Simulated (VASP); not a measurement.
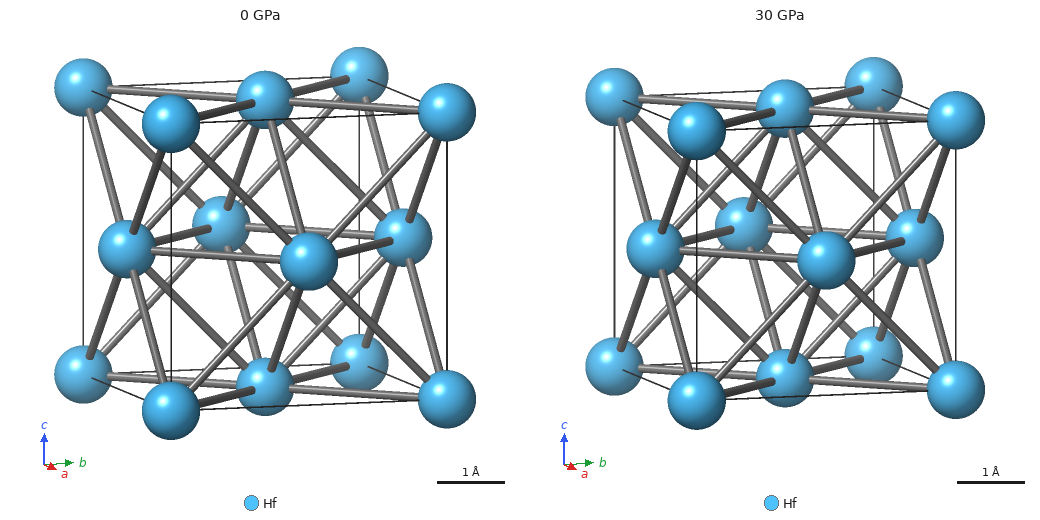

Hf, face-centred cubic (Cu type), space group Fm-3m (No. 225), relaxed (cell and atoms) under a series of hydrostatic pressures; the conventional cell is drawn at the lowest and the highest, to one scale (sticks follow a distance rule). The start was a structure as deposited in the Crystallography Open Database. This isn't the form of Hf at room conditions, which is hcp.

Alike in all runs: VASP 6.6.1; functional LDA; VASP's PAW LDA potentials, release 64 (Hf_pv); cutoff 600 eV; k mesh 10 × 10 × 10 on the run's cell of 1 atom; occupations fermi-dirac, width 0.05 eV; no spin polarisation; no spin-orbit coupling.

| pressure (GPa) | volume (Å³/atom) | a (Å) |
| --- | --- | --- |
| 0.0 | 20.777 | 4.364 |
| 2.0 | 20.444 | 4.341 |
| 5.0 | ? | ? |
| 10.0 | 19.284 | 4.257 |
| 20.0 | 18.131 | 4.170 |
| 30.1 | 17.216 | 4.099 |

### Fit a third-order Birch-Murnaghan equation to the rows given and use it to fill in the volume that is left out.

The fit gives V0 = 20.78 Å³/atom, B0 = 118 GPa and B0′ = 3.3, which puts the volume at 5.0 GPa at 19.98 Å³/atom. The run gave volume 19.987 Å³/atom; a 4.308 Å.

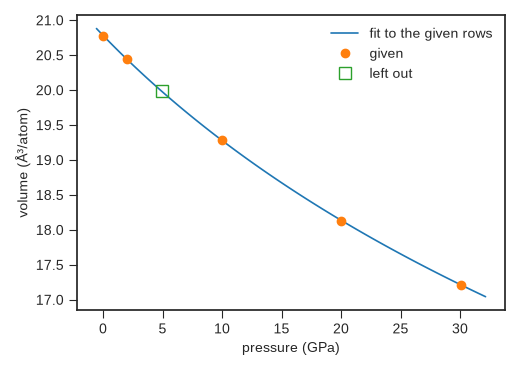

Volume against pressure, with the fit. The structure was kept in its own symmetry, so a change to another phase within this range wouldn't be seen.

Caveat: spin-orbit coupling is left out, which matters for Hf, if less for volumes and forces than for levels.

Cost: 6 timed runs behind this (LDA cell relaxation) took 83 s to 2.1 min of wall time each (median 98 s), on one MPI rank of AMD EPYC 7R43 (Zen 3). Launch command: `mpirun -np 1 vasp_std > vasp.out`. The hosts were shared with other jobs, which can slow a run.
